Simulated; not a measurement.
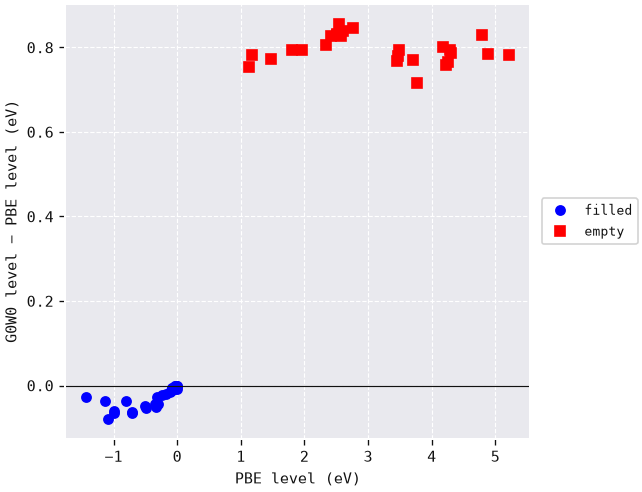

Change of each level from PBE to G0W0 against its PBE energy, both sets counted from their own valence top.

System: NaInSe₂, space group R-3m, 4 atoms in the primitive cell, relaxed with r2SCAN; a = 3.998 Å, c = 20.875 Å (hexagonal axes). Starting point: PBE, built-in PAW set, no spin polarisation, no spin-orbit coupling, 4×4×4 k mesh, 420 eV cutoff, fixed occupations. Many-body step: G0W0 with empty bands 287, screening cutoff 120 eV and frequency treatment contour deformation.

### By how much does the gap open?

Over the k points that were corrected, the smallest gap goes from 1.14 eV in PBE (Z to F) to 1.89 eV in G0W0 (Z to F), a change of +0.75 eV (+66 %).

### What are the quasiparticle weights at the band edges?

The quasiparticle weight (renormalisation factor) lies between 0.73 and 0.79 for the top filled and first empty levels.

### Is the correction a rigid shift of the empty levels?

Counted from the valence top, the lowest empty level moves by +0.78 eV at Γ, +0.75 eV at F and +0.86 eV at Z; over the 13 points that were corrected the shifts run from +0.75 to +0.86 eV: a spread of 0.11 eV on a mean of 0.81 eV, so one scissor shift describes this level well.

| k point | PBE direct gap (eV) | G0W0 direct gap (eV) |
| --- | --- | --- |
| Γ | 1.26 | 2.05 |
| F | 1.31 | 2.08 |
| Z | 2.55 | 3.41 |

The k mesh is coarse (spacing up to 0.46 Å⁻¹), so the values aren't converged. The filled d shell of In makes such GW gaps lie low. Spin-orbit coupling is left out, which matters for In and Se. Bands, cutoffs and mesh are finite, so these values aren't at the basis limit.

The run behind this (4 atoms in its input) needed 5 min on 2 threads (processor not recorded). Launch command: `dft run input.yaml --threads 2 --pin off --max-ram 2211MiB --backend cpu --events-out ev --progress --plain --runs-dir out`. The program was a development build.
